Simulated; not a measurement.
**WN2: single-point calculation (part 2 of 2)**

The same run, continued: WN2 (slab, 15 atoms in the cell); DFT PBEsol, scalar-relativistic, plane waves, PAW, no spin polarisation; cutoff 420 eV, 12×7×1 k-mesh, Gaussian smearing of 0.05 eV. The structure derives from an entry of the Crystallography Open Database. It belongs to a series of runs on one base structure; here: (0 1 2) slab cut from the bulk.

Geometry of the input (Å; fractional positions):
```
2.9920  0.0000  0.0000
0.0000  5.4372  0.0000
0.0000  0.0000  27.4445
N  0.5000  0.1304  0.2733
W  0.5000  0.8486  0.3210
N  0.0000  0.9790  0.3628
N  0.5000  0.5668  0.3686
W  0.0000  0.6972  0.4105
N  0.5000  0.8276  0.4523
N  0.0000  0.4154  0.4582
W  0.5000  0.5458  0.5000
N  0.0000  0.6762  0.5418
N  0.5000  0.2640  0.5477
W  0.0000  0.3944  0.5895
N  0.5000  0.5248  0.6314
N  0.0000  0.1126  0.6372
W  0.5000  0.2430  0.6790
N  0.5000  0.9612  0.7267
```

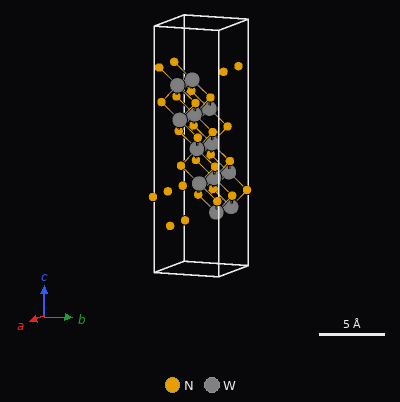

The structure (ball-and-stick view of the 2 × 1 repeat of the cell, with the vacuum cut short, seen slightly off an axis). An atom can appear more than once, as a periodic image.

Output, continued:
```
--- Forces (eV/Å), atoms counted from 1 ---
  atom   1  N      0.00000000    -4.40389108     2.80201551
  atom   2  W      0.00000000     6.55008560    -0.99837055
  atom   3  N      0.00000000    -0.74664346    -2.31964548
  atom   4  N      0.00000000    -0.30164084    -0.43197216
  atom   5  W      0.00000000    -1.17587474     1.30534312
  atom   6  N      0.00000000     0.17810855    -0.44644651
  atom   7  N      0.00000000    -0.02541816     0.04613957
  atom   8  W      0.00000000    -0.00000116     0.00000446
  atom   9  N      0.00000000     0.02541639    -0.04614105
  atom  10  N      0.00000000    -0.17811235     0.44644355
  atom  11  W      0.00000000     1.17587476    -1.30534567
  atom  12  N      0.00000000     0.30163996     0.43197475
  atom  13  N      0.00000000     0.74664216     2.31964662
  atom  14  W      0.00000000    -6.55008470     0.99837133
  atom  15  N      0.00000000     4.40389224    -2.80201601
  max |Σ_I F_I| component: 6.84e-6 eV/Å
--- Band table (eV; the first three rows and the last of 28) ---
  k-point 0: bands = ["-74.3794", "-74.3599", "-74.3480", "-73.7201", "-73.7201", "-39.0428", "-38.8288", "-38.5812", "-38.5548", "-38.5327", "-38.5324", "-38.4906", "-38.4795", "-38.4212", "-38.0654", "-38.0639", "-37.9197", "-37.9197", "-37.7850", "-37.7828", "-15.6535", "-15.0759", "-14.3156", "-14.0680", "-13.9349", "-12.9157", "-12.6831", "-12.3865", "-10.9671", "-10.9486", "-6.4355", "-5.6565", "-5.4258", "-5.3395", "-5.2049", "-4.9530", "-4.8831", "-4.7996", "-4.7408", "-4.2816", "-3.9800", "-3.4477", "-3.4324", "-3.2672", "-2.9337", "-2.7403", "-2.5217", "-1.3758", "-1.2235", "-1.1243", "-0.7729", "-0.4593", "-0.4383", "0.0046", "0.0648", "0.1437", "0.2070", "0.3877", "0.7905", "0.9504", "1.2012", "1.2865", "1.3566", "1.6349", "1.7685", "1.8668", "2.4405", "2.4984", "2.5126", "3.0202", "3.6549", "3.7559", "3.7875", "3.9879", "4.0488"]
  k-point 1: bands = ["-74.3794", "-74.3599", "-74.3480", "-73.7201", "-73.7201", "-39.0428", "-38.8288", "-38.5812", "-38.5548", "-38.5327", "-38.5324", "-38.4906", "-38.4795", "-38.4212", "-38.0654", "-38.0639", "-37.9197", "-37.9197", "-37.7850", "-37.7829", "-15.6413", "-15.0660", "-14.3192", "-14.0686", "-13.9433", "-12.9218", "-12.6720", "-12.4119", "-10.9699", "-10.9525", "-6.4220", "-5.6714", "-5.3729", "-5.3424", "-5.2032", "-4.9562", "-4.8897", "-4.7389", "-4.7146", "-4.2843", "-3.9131", "-3.4492", "-3.4348", "-3.2725", "-3.0194", "-2.6878", "-2.5505", "-1.3760", "-1.2299", "-1.1192", "-0.7977", "-0.4656", "-0.4518", "-0.1126", "-0.0373", "0.0943", "0.1769", "0.4146", "0.7906", "0.9636", "1.2028", "1.2631", "1.3512", "1.6378", "1.7165", "1.8841", "2.4429", "2.4629", "2.5259", "3.0218", "3.6461", "3.7614", "3.8292", "4.0407", "4.0836"]
  k-point 2: bands = ["-74.3794", "-74.3599", "-74.3480", "-73.7201", "-73.7201", "-39.0428", "-38.8288", "-38.5814", "-38.5548", "-38.5328", "-38.5324", "-38.4906", "-38.4795", "-38.4212", "-38.0654", "-38.0639", "-37.9197", "-37.9197", "-37.7851", "-37.7829", "-15.6131", "-15.0431", "-14.3276", "-14.0695", "-13.9632", "-12.9335", "-12.6474", "-12.4699", "-10.9762", "-10.9611", "-6.3901", "-5.7048", "-5.4262", "-5.1994", "-5.1647", "-4.9320", "-4.9176", "-4.7345", "-4.5171", "-4.2902", "-3.7638", "-3.4521", "-3.4403", "-3.2875", "-3.1494", "-2.6795", "-2.5973", "-1.3756", "-1.2431", "-1.1086", "-0.8755", "-0.4797", "-0.4743", "-0.4055", "-0.2082", "-0.0215", "0.1250", "0.4556", "0.7906", "0.9905", "1.2066", "1.2544", "1.3418", "1.6290", "1.6442", "1.8671", "2.4350", "2.4483", "2.5102", "3.0254", "3.6210", "3.7742", "3.9214", "4.0894", "4.1146"]
  k-point 27: bands = ["-74.3459", "-74.3381", "-74.3381", "-73.6998", "-73.6998", "-39.0594", "-39.0551", "-38.9822", "-38.7682", "-38.6793", "-38.6329", "-38.4747", "-38.4679", "-38.4678", "-38.3249", "-38.3202", "-38.0151", "-38.0150", "-37.7583", "-37.7579", "-14.2439", "-14.2167", "-13.9177", "-13.8820", "-13.4483", "-13.0040", "-12.5347", "-12.5139", "-10.4620", "-10.4582", "-6.4702", "-6.4481", "-5.7595", "-5.6729", "-4.8365", "-4.6584", "-4.3730", "-4.2987", "-3.8255", "-3.7936", "-3.1807", "-2.8703", "-2.8338", "-2.8239", "-2.5390", "-2.5053", "-2.4171", "-1.9248", "-1.8846", "-1.8339", "-1.6154", "-1.0541", "-1.0405", "-0.3693", "-0.3220", "-0.2744", "0.0955", "0.1195", "0.4177", "0.5405", "1.1080", "1.3148", "1.8931", "2.2370", "2.3753", "2.5829", "2.5867", "3.0898", "3.1737", "3.2159", "3.2963", "3.3420", "3.4691", "3.4801", "3.5348"]
```

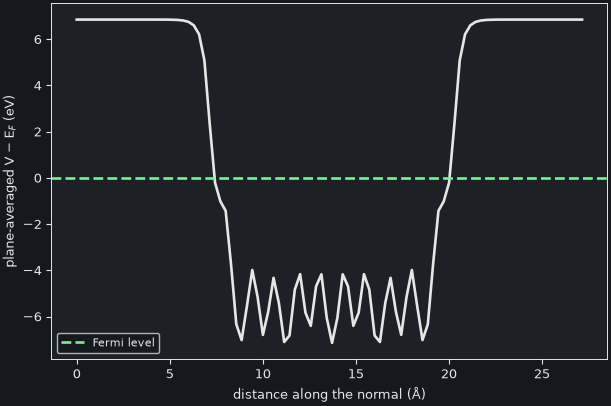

Plane average of the electrostatic potential energy of an electron across the cell, from the Fermi level. The vacuum level lies 6.85 eV above the Fermi level.

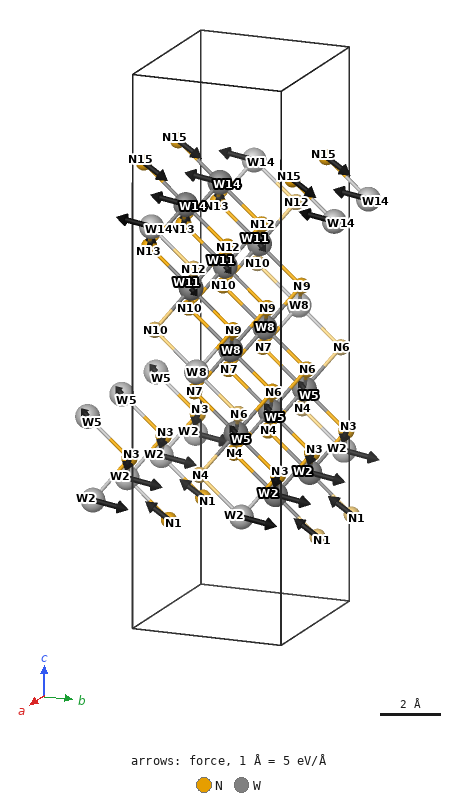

Forces on the atoms as black arrows (ball-and-stick view of the 2 × 1 repeat of the cell, with the vacuum cut short, seen slightly off an axis; neighbours outside the cell are drawn fainter; atoms are numbered from 1 in the order of the input); the smallest are left out. The largest act on W2, W14 (6.63 eV/Å); N1, N15 (5.22 eV/Å); N3, N13 (2.44 eV/Å). The geometry is not a stationary point of this energy.

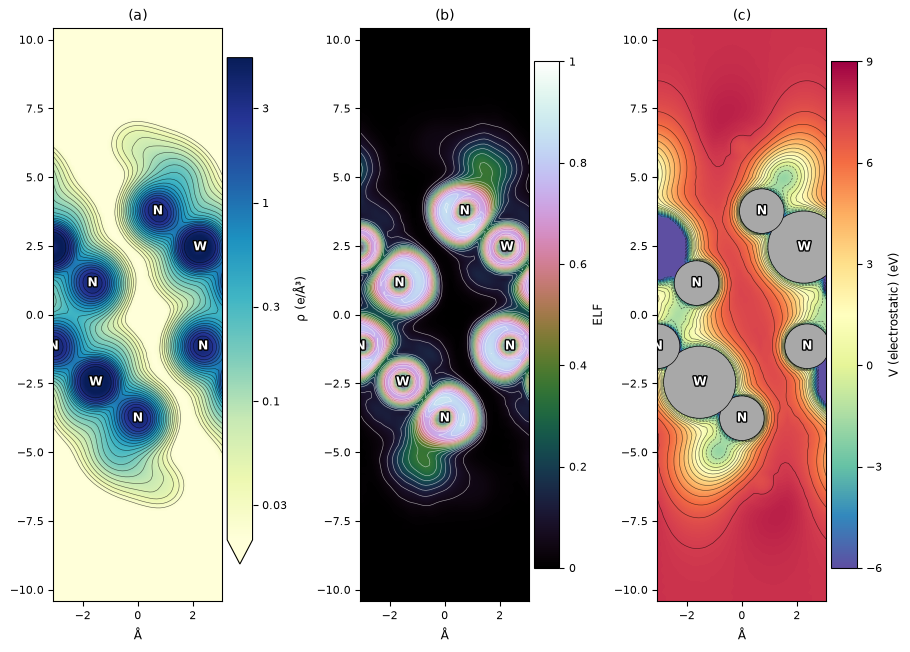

(a) valence electron density; (b) electron localisation function; (c) electrostatic potential energy of an electron on the (100) plane of the calculation cell, a cut from vacuum to vacuum. Grey discs, where drawn, cover atomic cores. W–N (2.01 Å): ρ at the midpoint is about 0.94 e/Å³; the ELF peaks at about 0.80 in the valence shell of N, 0.6 Å from its nucleus, and drops to about 0.25 between the two atoms; a polar contact without a shared pair, in a metal. The density dies away to nearly zero in the vacuum. The strong features right at W lie inside the PAW spheres (semicore, d or f shells) and say nothing about bonding. The plotted fields are those of the smooth pseudo-waves, so they aren't physical inside the PAW spheres.

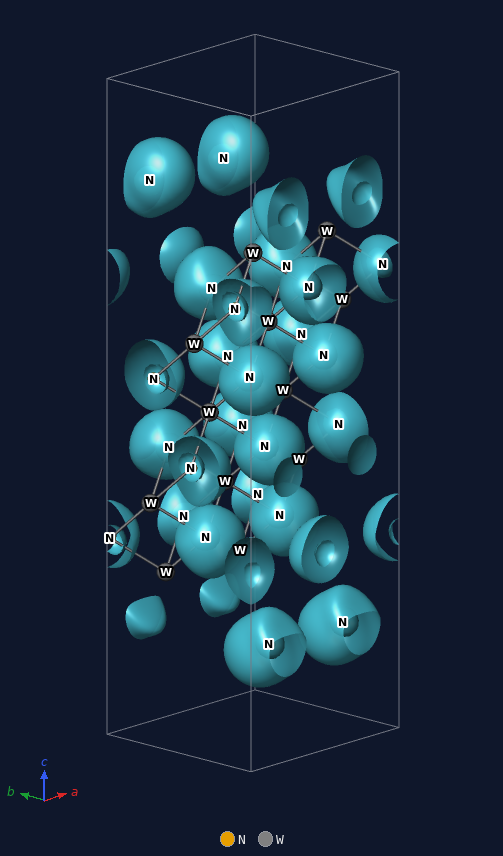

Isosurface of the ELF at 0.65 (cyan), seen at an oblique angle. Core shells and regions of very low density are left out. Sticks mark near contacts. Values along some short contacts: W–N (2.01 Å): the ELF peaks at about 0.80 in the valence shell of N, 0.6 Å from its nucleus, and drops to about 0.25 between the two atoms; no shared pair; the contact is polar.

Key numbers:

```tsv
quantity	value
outcome	converged
electrons treated	120
free energy	−55056.7990 eV
work function, top face	6.85 eV
work function, bottom face	6.85 eV
Fermi energy	0.925 eV
gap on the k-point mesh	none (metallic)
work function (upper face)	6.85 eV
largest force (length of the vector)	6.626 eV/Å
hardware	4 threads of Arm Neoverse V1, 24 GiB of memory available, shared host
wall time	51 s (CPU time 3.3 min)
peak memory	1.4 GiB
```

Warnings of the run: the exchange-correlation potential is rough where the density is thin. Spin–orbit coupling is left out, which matters for W.
